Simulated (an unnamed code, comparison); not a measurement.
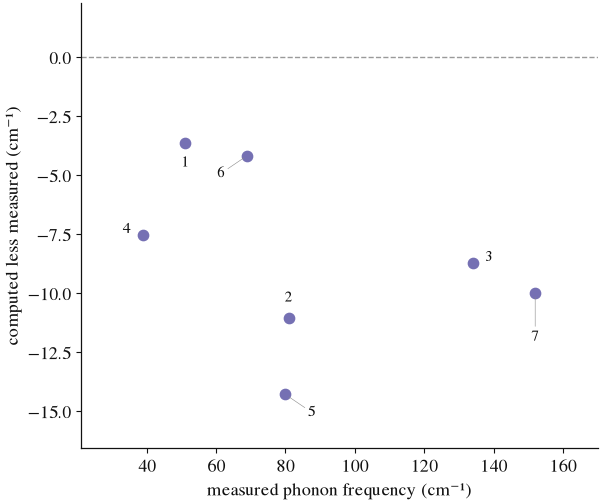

Computed with the unnamed code: density functional and related methods for the ideal system with static nuclei, beside a published experiment.

```csv
setting,value
measurement temperature,80 K
method,PBE
wave cutoff,420 eV
k mesh,4x4x4
```

The given structure:
```xyz
16
Lattice="-4.2686 4.2686 7.7930 4.2686 -4.2686 7.7930 4.2686 4.2686 -7.7930" Properties=species:S:1:pos:R:3 pbc="T T T"
Cs    0.0000    0.0000   11.6894
Cs    0.0000    0.0000    3.8965
Pb    2.8393    1.4293    7.7930
Pb    1.4293    2.8393    0.0000
Pb   -1.4293    2.8393    7.7930
Pb    5.6979    1.4293    0.0000
Br    0.0000    0.0000    7.7930
Br    0.0000    0.0000    0.0000
Br    1.3126    2.9560    5.8234
Br    2.9560    1.3126    1.9695
Br    2.9560    1.3126   -1.9695
Br    1.3126    2.9560    9.7625
Br    1.3126    5.5812   -1.9695
Br    2.9560   -1.3126    9.7625
Br    2.9560   -1.3126    5.8234
Br    1.3126    5.5812    1.9695
```

**Figure.** Comparison of calculated and measured values of the phonon frequency for CsPb₂Br₅ (body-centered tetragonal), space group I4/mcm (No. 140). The deviations are plotted against the measured values. Points: 1 = A1g no.1; 2 = A1g no.2; 3 = A1g no.3; 4 = B1g no.1; 5 = B1g no.2; 6 = B2g no.1; 7 = B2g no.3.

The measurement: polarized Raman, 632.8 nm; bulk crystal.

Where a cell is printed it is the start; the values come from the cell relaxed at the level named.

The mean deviation, computed less measured, is −8.5 cm⁻¹ and the mean absolute deviation 8.5 cm⁻¹; every computed value is too low. The largest miss is that of B1g no.2: 65.7 computed against 80.0 cm⁻¹ measured. The values, computed (measured): A1g no.1 47.4 (51.0); A1g no.2 70.0 (81.0); A1g no.3 125.3 (134.0); B1g no.1 31.5 (39.0); B1g no.2 65.7 (80.0); B2g no.1 64.8 (69.0); B2g no.3 142.0 (152.0).

Notes kept with the whole set of runs made for this paper; some concern runs or levels that aren't shown here:
- Cells, moduli and phonons were computed without spin-orbit coupling.

Run times: 11 of the runs behind this (unnamed code) took 4.2 s to 7.6 min of wall time each (median 58 s), on 8 threads of various AMD EPYC, Arm Neoverse and Intel Xeon processors. Of these: PBE single point (16 atoms), 4.2 s; PBE cell relaxation (2 runs, 16 atoms), 20 to 34 s each; PBE+D3(BJ) cell relaxation (16 atoms), 66 s; PBE phonon run, 7.1 min. Launch command: `dft run input.yaml --threads 8 --pin off --max-ram 22528MiB --backend cpu --events-out ev --progress --plain --runs-dir out`. Each time covers all that its run computed. The hosts were shared with other jobs. The unnamed code was a development build.
